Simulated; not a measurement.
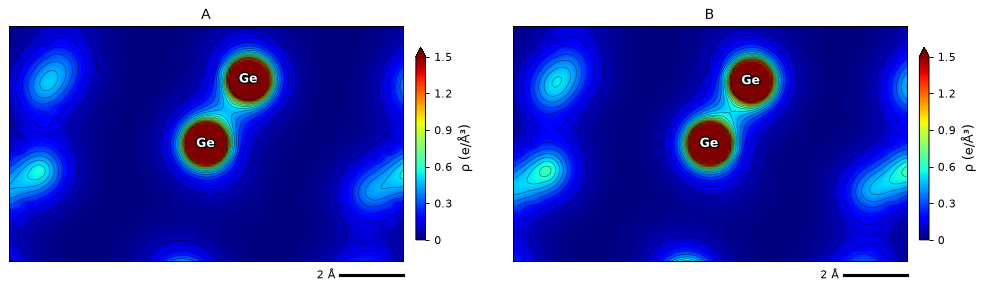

Ge. The valence pseudo-density of two cells that differ in size, on the (111) plane of each (indices in the axes of the calculation cell), at one length scale and on one colour scale: A has 40.6 Å³ an atom and B 37.5.

Space group P6₃mc; a cell that goes back to a database of computed crystals (as listed there, or changed since), not necessarily the ambient phase.

Level of theory: Kohn-Sham DFT of a periodic cell, LDA, built-in PAW.

Core electrons are frozen (PAW), and the valence fields are smoothed inside the atomic spheres.

The larger cell:

```yaml
crystal:
  lattice:
    - [4.10371, 0.00000, 0.00000]
    - [-2.05185, 3.55391, 0.00000]
    - [0.00000, 0.00000, 11.13803]
  atoms:
    - { symbol: Ge, position: [0.66667, 0.33333, 0.41485] }
    - { symbol: Ge, position: [0.33333, 0.66667, 0.91485] }
    - { symbol: Ge, position: [0.00000, 0.00000, 0.47745] }
    - { symbol: Ge, position: [0.00000, 0.00000, 0.97745] }
```

The smaller cell: a = 3.996 Å, b = 3.996 Å, c = 10.845 Å, α = 90.00°, β = 90.00°, γ = 120.00°.

Q: What changes from the larger cell to the smaller?

A: From the larger cell to the smaller, the shortest Ge–Ge contact goes from 2.47 to 2.40 Å, and the density at its midpoint from 0.48 to 0.53 e/Å³; the pressure goes from −3.3 to −1.4 GPa.

Timing: of two timed runs behind this (LDA single point; inputs of 4 atoms), the shorter needed 4 s of wall time and the longer 4.1 s, on one thread of Intel Xeon at 2.3 GHz. Launch command: `dft run input.yaml --threads 1 --pin off --max-ram 3584MiB --backend cpu --events-out ev --progress --plain --runs-dir out`. The hosts were shared with other jobs. The program was a development build.
